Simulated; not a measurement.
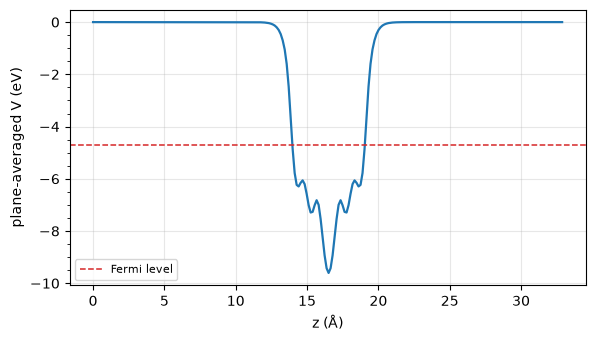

*GeI2 (slab). Plane average of the electrostatic potential energy of an electron across the slab.*

The calculation used an electronic-structure code, DFT PBE+D3(BJ), scalar-relativistic, plane waves, PAW.

Core electrons are frozen (PAW), and the valence fields are smoothed inside the atomic spheres.

How far above the Fermi level of the calculation is the vacuum level?

4.7 eV. The slab has a gap, so the Fermi level lies inside it and this isn't a work function in the metallic sense.

What are the slab's thickness and the vacuum gap?

The outermost nuclei are 3.5 Å apart, in 3 atomic planes; the empty part of the cell is 29.5 Å wide.

Timing: a run of the PBE+D3(BJ) cell relaxation behind this needed 36 s of wall time on one thread of Intel Xeon 6975P-C (Granite Rapids). Shared host; development build.
